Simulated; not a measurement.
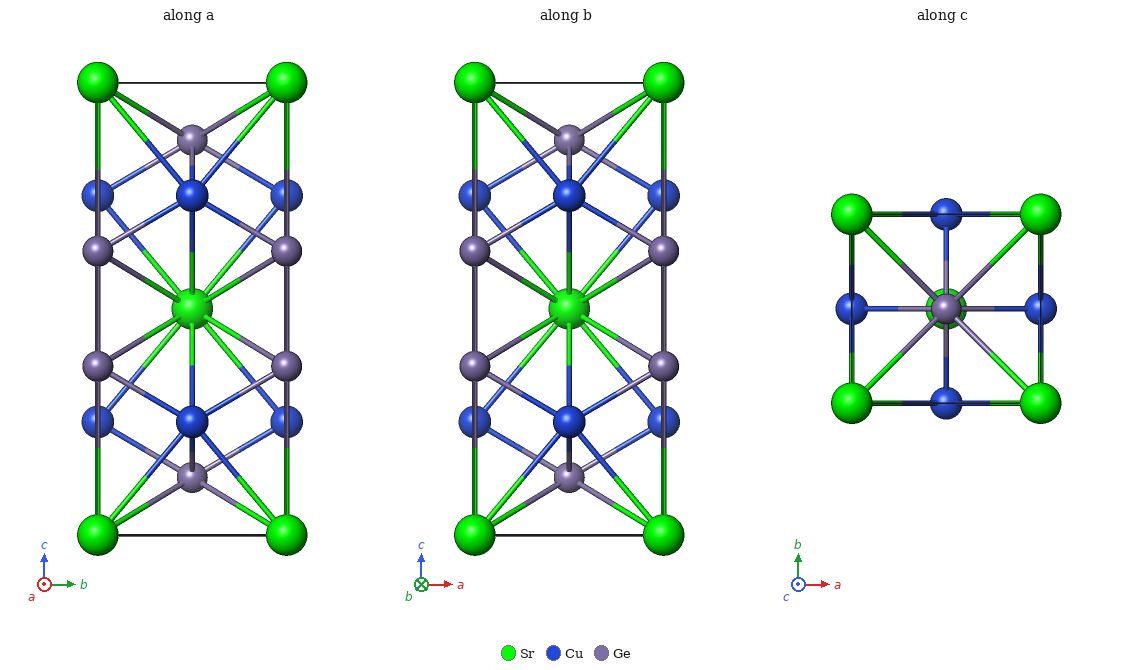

Drawn in the ball-and-stick manner and seen along the a axis, along the b axis and along the c axis. The edges of the conventional unit cell are marked.

Unit-cell dimensions: a = 4.29 Å, b = 4.29 Å, c = 10.29 Å, α = 90.00°, β = 90.00°, γ = 90.00°.

The composition is SrCu2Ge2.

**State the lattice type.**

Body-centred tetragonal.

**What surrounds each Sr atom?**

Each Sr has ten Ge and eight Cu (about 3.3 to 3.8 Å to Ge, 3.3 Å to Cu).

**Is the bonded network molecular, chain-like, layered or three-dimensional?**

The bonds build a three-dimensional framework.

It goes back to a structure listed in the Materials Project. The picture shows the end point of a geometry optimisation with the program, DFT PBE, scalar-relativistic, plane waves, PAW.

Run time: the PBE cell relaxation behind this (5 atoms in its input) took 4.6 min of wall time on one thread of AMD EPYC 7R43 (Zen 3). The host was shared, and the program was a development build.
